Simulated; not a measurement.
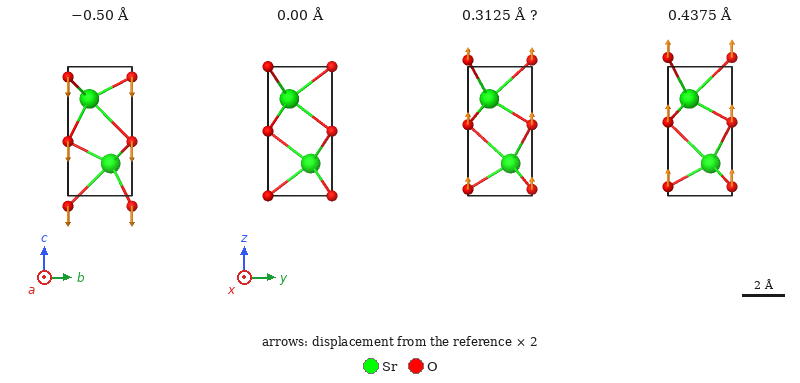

A scan of a crystal of SrO (P6_3/mmc): the whole O sublattice is shifted rigidly, along Cartesian [0 0 1], all else fixed. A ball-and-stick model of the cell of the calculation, seen along the a axis. Orange arrows: displacements from the reference.

These are results of an electronic-structure code, DFT LDA, scalar-relativistic, plane waves, PAW, not measurements. (plane-wave cutoff 420 eV; k-point mesh 9 × 9 × 4; occupations gaussian; smearing width 0.05 eV; no spin polarisation). Energies (free energies at the smearing named) are counted from the cell as listed in its source, which wasn't relaxed.

```csv
displacement (Å),energy change (meV/cell)
−0.5000,546
−0.2500,116
0.0000,0
0.0625,7
0.1250,27
0.1875,63
0.3125,?
0.3750,282
0.4375,400
```

Question: Fill in the missing row.

Answer: A straight line between the two neighbours gives 209 meV/cell. A cubic through the four nearest rows (0.1250, 0.1875, 0.3750, 0.4375) gives, with Lagrange weights, (−0.2000)(27) + (0.5000)(63) + (1.0000)(282) + (−0.3000)(400) = 188 meV/cell. The calculation gives 188 meV/cell, so the cubic is right to the digits shown and the straight line 21 meV/cell too high, as the curve bends upwards here.

The whole profile:

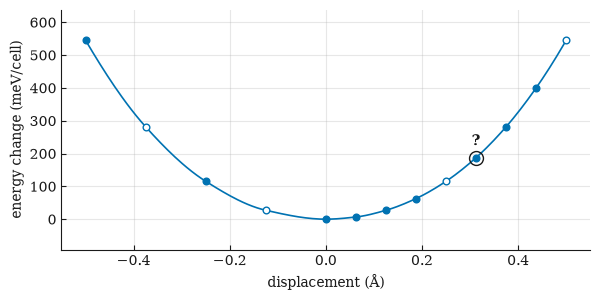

Cost: 9 of the runs behind this (LDA single point; inputs of 4 atoms) took 2.5 to 3.8 s of wall time each (median 3.5 s), on one thread (processor not recorded). The program was a development build.
